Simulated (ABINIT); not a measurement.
G0W0 calculation of SiC (part 3 of 3)

Continued. System: SiC (F-43m, 2 atoms in the cell). Method: Kohn-Sham DFT of a periodic cell, AM05, PseudoDojo NC SR PBEsol v0.4.1 standard, G0W0, no spin polarisation (ABINIT 10.8.3); cutoff 1006.82 eV, 6×6×6 k-mesh, fixed occupations. The structure derives from an entry of the Crystallography Open Database. The geometry was changed: volume scaled by 1.04. The settings are looser than a standard set-up, so the numbers are not reference values.

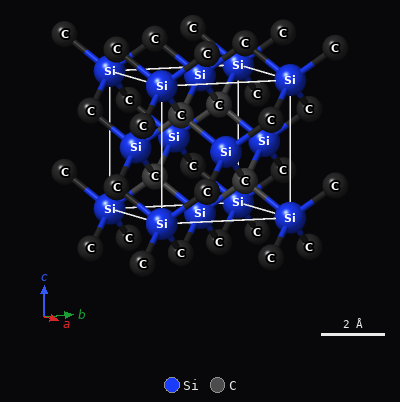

**Figure 1.** The structure (ball-and-stick view of the cell 4 times as large as that of the calculation, set on its symmetry axes, seen slightly off an axis; neighbours outside the cell are drawn fainter).

**The program's output, continued**
```
 vcoul_init : cutoff-mode = AUXILIARY_FUNCTION
 q-points for optical limit:   1
     1)      0.000010    0.000020    0.000030
 setmesh: FFT mesh size selected  =    36x   36x   36
          total number of points  =        46656

 Number of electrons calculated from density =    8.0000; Expected =    8.0000
 average of density, n =  0.055088
 r_s =    1.6304
 omega_plasma =   22.6404 [eV]

 === KS Band Gaps ===
  >>>> For spin  1
   Minimum direct gap =   4.4085 [eV], located at k-point      :   0.5000  0.5000  0.0000
   Fundamental gap    =   1.2571 [eV], Top of valence bands at :   0.0000  0.0000  0.0000
                                       Bottom of conduction at :   0.5000  0.5000  0.0000
 SIGMA fundamental parameters:
 PLASMON POLE MODEL  2
 number of plane-waves for SigmaX                 1471
 number of plane-waves for SigmaC and W             27
 number of plane-waves for wavefunctions          1471
 number of bands                                    22
 number of independent spin polarizations            1
 number of spinorial components                      1
 number of k-points in IBZ                          16
 number of q-points in IBZ                          16
 number of symmetry operations                      24
 number of k-points in BZ                          216
 number of q-points in BZ                          216
 number of frequencies for dSigma/dE                 9
 frequency step for dSigma/dE [eV]                0.25
 number of omega for Sigma on real axis              0
 max omega for Sigma on real axis  [eV]           0.00
 zcut for avoiding poles [eV]                     0.10

 EPSILON^-1 parameters (SCR file):
 dimension of the eps^-1 matrix on file             27
 dimension of the eps^-1 matrix used                27
 number of plane-waves for wavefunctions           725
 number of bands                                    22
 number of q-points in IBZ                          16
 number of frequencies                               2
 number of real frequencies                          1
 number of imag frequencies                          1

 matrix elements of self-energy operator (all in [eV])

 Perturbative Calculation

--- !SelfEnergy_ee
iteration_state: {dtset: 4, }
kpoint     : [   0.000,    0.000,    0.000, ]
spin       : 1
KS_gap     :    5.717
QP_gap     :    6.513
Delta_QP_KS:    0.797
data: !SigmaeeData |
     Band     E0 <VxcDFT>   SigX SigC(E0)      Z dSigC/dE  Sig(E)    E-E0       E
        2   6.699 -14.597 -17.307   2.671   0.825  -0.213 -14.630  -0.033   6.666
        3   6.699 -14.597 -17.307   2.671   0.825  -0.213 -14.630  -0.033   6.666
        4   6.699 -14.597 -17.307   2.671   0.825  -0.213 -14.630  -0.033   6.666
        5  12.415 -13.091  -7.598  -4.566   0.824  -0.213 -12.327   0.764  13.179
...

--- !SelfEnergy_ee
iteration_state: {dtset: 4, }
kpoint     : [   0.500,    0.500,    0.000, ]
spin       : 1
KS_gap     :    4.408
QP_gap     :    5.394
Delta_QP_KS:    0.986
data: !SigmaeeData |
     Band     E0 <VxcDFT>   SigX SigC(E0)      Z dSigC/dE  Sig(E)    E-E0       E
        3   3.547 -13.306 -17.175   3.242   0.814  -0.228 -13.817  -0.511   3.037
        4   3.547 -13.306 -17.175   3.242   0.814  -0.228 -13.817  -0.511   3.037
        5   7.956 -10.500  -6.302  -3.634   0.841  -0.189 -10.025   0.475   8.431
...

== END DATASET(S) ==============================================================
================================================================================

 -outvars: echo values of variables after computation  --------
            acell      1.0000000000E+00  1.0000000000E+00  1.0000000000E+00 Bohr
           etotal1    -1.0235959772E+01
           etotal3     0.0000000000E+00
           etotal4     0.0000000000E+00
            fcart1    -1.2605941794E-31 -1.2605941794E-31  3.7817825381E-31
                       1.2605941794E-31  1.2605941794E-31 -3.7817825381E-31
            fcart3     0.0000000000E+00  0.0000000000E+00  0.0000000000E+00
                       0.0000000000E+00  0.0000000000E+00  0.0000000000E+00
            fcart4     0.0000000000E+00  0.0000000000E+00  0.0000000000E+00
                       0.0000000000E+00  0.0000000000E+00  0.0000000000E+00
            rprim      0.0000000000E+00  4.1718998767E+00  4.1718998767E+00
                       4.1718998767E+00  0.0000000000E+00  4.1718998767E+00
                       4.1718998767E+00  4.1718998767E+00  0.0000000000E+00
           strten1     3.0043461189E-04  3.0043461189E-04  3.0043461189E-04
                       0.0000000000E+00  0.0000000000E+00  0.0000000000E+00
           strten3     0.0000000000E+00  0.0000000000E+00  0.0000000000E+00
                       0.0000000000E+00  0.0000000000E+00  0.0000000000E+00
           strten4     0.0000000000E+00  0.0000000000E+00  0.0000000000E+00
                       0.0000000000E+00  0.0000000000E+00  0.0000000000E+00
           xangst      0.0000000000E+00  0.0000000000E+00  0.0000000000E+00
                       3.3115115091E+00  3.3115115091E+00  3.3115115091E+00
             xred      0.0000000000E+00  0.0000000000E+00  0.0000000000E+00
                       7.5000000000E-01  7.5000000000E-01  7.5000000000E-01
 Calculation completed.
```

The run was set up as follows.

**Input file**
```
ndtset 4

pp_dirpath "./"
pseudos "Si.upf, C.upf"

acell 3*1.0
rprim
     0.0000000000     4.1718998767     4.1718998767
     4.1718998767     0.0000000000     4.1718998767
     4.1718998767     4.1718998767     0.0000000000
ntypat 2
znucl 14 6
natom 2
typat 1 2
chkprim 0
chksymtnons 0
tolsym 1.0e-6
xred
            0.0            0.0            0.0
            3/4            3/4            3/4

ecut 37.0

kptopt 1
ngkpt 6 6 6
nshiftk 1
shiftk 0.0 0.0 0.0
istwfk *1

ixc -120135

occopt 1

nstep 80
diemac 6.0

iomode 3
prteig 0
prtebands 0

nband1 4
tolvrs1 1.0e-12
prtden1 1
prtwf1 0

iscf2 -2
getden2 1
nband2 26
nbdbuf2 4
tolwfr2 1.0e-12
nstep2 120
prtden2 0

optdriver3 3
getwfk3 2
nband3 22
ecuteps3 2.5
ecutwfn3 22.0
inclvkb3 2
ppmodel3 2
nfreqim3 0

optdriver4 4
getwfk4 2
nband4 22
ecuteps4 2.5
ecutsigx4 37.0
ecutwfn4 37.0
symsigma4 1
getscr4 3
getden4 1
ppmodel4 2
gw_qprange4 0
```

Command:
```bash
abinit run.abi > log 2>&1
```

**Key numbers**

- outcome: converged
- space group (tolerance 0.01 Å): F-43m (216)
- electrons treated: 8
- quasiparticle gap: 1.76 eV
- gap on the k-point mesh: 1.26 eV
- hardware: 1 thread of Arm Neoverse V1, 24 GiB of memory available, shared host
- wall time: 28 s
- peak memory: 0.17 GiB

**Remarks**

The settings depart from the standard set-up of this series, which can bear on the numbers.
